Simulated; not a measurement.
The calculation's input:

```
crystal:
  lattice:
    - [3.664784529, 0.0, 0.0]
    - [-1.8323922645, 3.1737965015, 0.0]
    - [0.0, 0.0, 23.4366472095]
  atoms:
    - { symbol: S, position: [0.3333333333, 0.6666666667, 0.1920069863] }
    - { symbol: Sn, position: [0.0, 0.0, 0.2553335274] }
    - { symbol: S, position: [0.6666666667, 0.3333333333, 0.3186600685] }
    - { symbol: S, position: [0.6666666667, 0.3333333333, 0.5209074274] }
    - { symbol: Sn, position: [0.3333333333, -0.3333333333, 0.5842339685] }
    - { symbol: S, position: [1.0, 0.0, 0.6475605096] }
basis:
  ecutwfc: 420
kpoints:
  mp_grid: { grid: [9, 9, 1] }
hamiltonian:
  xc: pbe
  dispersion: d3bj
scf:
  occupations: { method: gaussian, width: 0.05 }
output:
  forces: true
  eigenvalues: true
  write_density: true
  write_potential: true
  elf: true
  volumetric_format: npy
efield:
  axis: 3
  dipole_correction: true
  ramp_width: 0.04
```

Command:

```sh
dft run input.yaml --threads 1 --pin off --max-ram 3072MiB --backend cpu --events-out ev --progress --plain --runs-dir out
```

Computed with DFT PBE+D3(BJ), scalar-relativistic, plane waves, PAW.

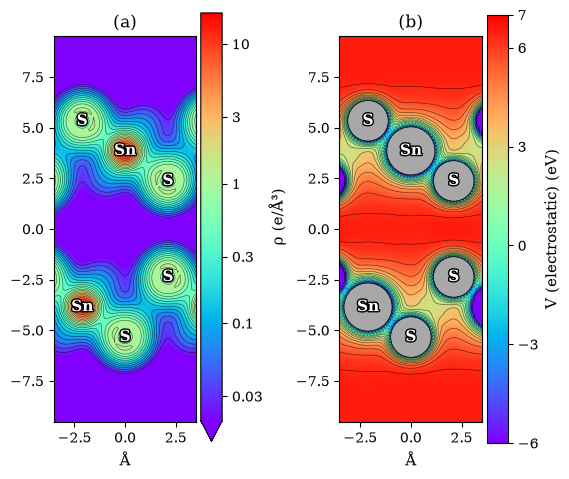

SnS$_{2}$ (slab). (a) valence pseudo-density; (b) electrostatic potential (local pseudopotential plus Hartree) felt by an electron on the (110) plane of the calculation cell, a cut from vacuum to vacuum. Grey discs cover the atomic cores in the potential map.

Core electrons are frozen (PAW), and the valence fields are smoothed inside the atomic spheres.

### What does the map show?

Atoms in the plane: S and Sn. Sn–S (2.58 Å): ρ is about 0.44 e/Å³ halfway. The density dies away to nearly zero in the vacuum. Outside the cores the potential energy rises away from the atoms and is highest in the vacuum; its zero is arbitrary.

### Does the calculation give a band gap?

It is gapped, with a Kohn–Sham gap of 1.6 eV on the k-point mesh, an upper bound to the gap of this method.

Cost: the PBE+D3(BJ) single point behind this (6 atoms in its input) needed 11 s on one thread of Arm Neoverse V2, with a peak memory of 0.42 GiB. The host was shared, so the time is rough. The program was a development build.
